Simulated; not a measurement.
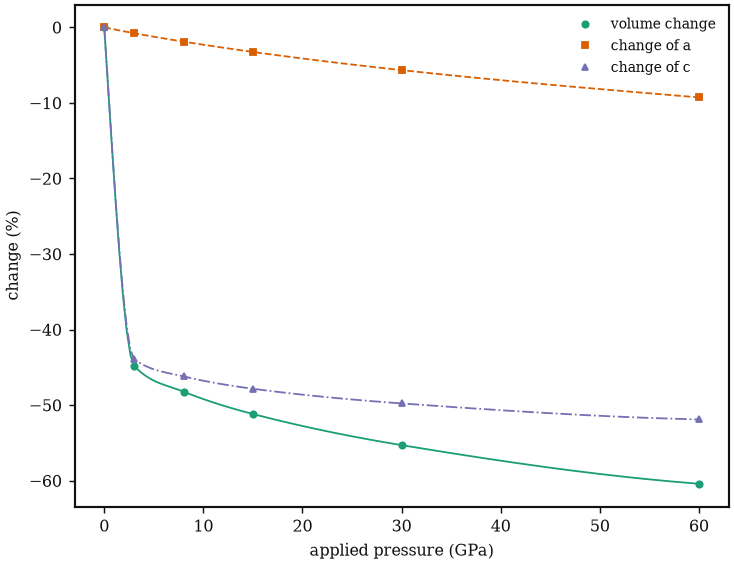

The plot gives the computed volume change, change of a and change of c against applied pressure for MoS₂, space group P-3m1 (No. 164).

Cell as given: a = 3.184 Å, b = 3.184 Å, c = 21.696 Å, α = 90.00°, β = 90.00°, γ = 120.00°; 6 atoms.

Computed with an electronic-structure code: volume, enthalpy and cell of a crystal along a series of hydrostatic pressures at zero temperature, keeping its symmetry; changes are against the given cell; the k mesh follows the cell and the gap; plane waves with PAW datasets, Γ-centred k mesh. Level: r2SCAN, no spin polarisation.

- wave cutoff: 500 eV
- occupations: Gaussian
- k mesh at zero pressure: 12×12×2
- smearing width at zero pressure: 0.02 eV

The change of b equals the change of a.

Read off the course of the volume change.

It falls from 0.00 % at applied pressure 0 GPa to −60.40 % at 60 GPa.

Read off the course of the change of a.

It falls from 0.00 % at applied pressure 0 GPa to −9.27 % at 60 GPa.

Limits of the calculation: a crossing between the sampled k points may be missed; the gap is small or closes, and spin-orbit coupling could change it; far from the equilibrium volume; narrow smearing for a metal; structure snapped to symmetry.

The computed values:

| applied pressure (GPa) | volume change (%) | change of a (%) | change of c (%) |
| --- | --- | --- | --- |
| 0 | 0.00 | 0.00 | 0.00 |
| 3 | −44.77 | −0.77 | −43.91 |
| 8 | −48.21 | −1.89 | −46.19 |
| 15 | −51.17 | −3.25 | −47.83 |
| 30 | −55.29 | −5.66 | −49.77 |
| 60 | −60.40 | −9.27 | −51.89 |

Run times: 6 timed runs behind this (inputs of 6 atoms) needed 92 s to 12 min of wall time each (median 1.9 min), on 1 to 2 threads of AMD EPYC 7R43 (Zen 3) or Arm Neoverse V1. Among them: r2SCAN cell relaxation, 92 s on 2 threads. Launch command of the longest: `dft run input.yaml --threads 1 --pin off --max-ram 2560MiB --backend cpu --events-out ev --progress --plain --runs-dir out`. The hosts were shared with other jobs. The program was a development build.
